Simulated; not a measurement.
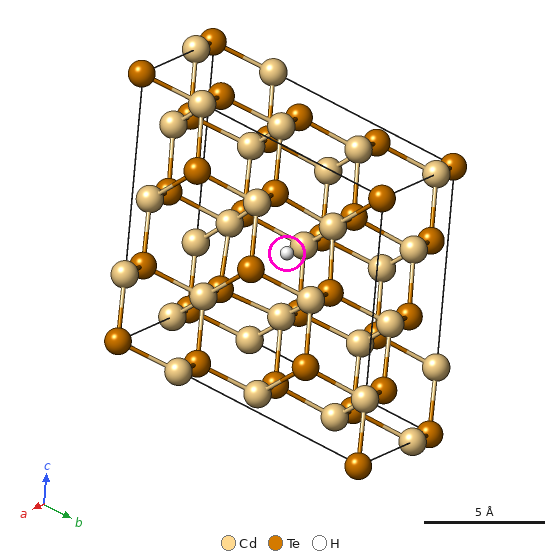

Ball-and-stick drawing of the structure, looking slightly off an axis. One supercell is framed, with atoms on its boundary repeated. The host is CdTe, in a cell of 32 sites, and the cell carries a charge of +1. A ring marks the defect's site.

Spot the defect.

An interstitial hydrogen atom. It has no bonds drawn to it.

The atoms were relaxed in the host's cell with DFT PBE, scalar-relativistic, plane waves, PAW.

Run time: the PBE relaxation behind this took 72 s of wall time on 4 threads of Intel Xeon 6975P-C (Granite Rapids). Shared machine; development build.
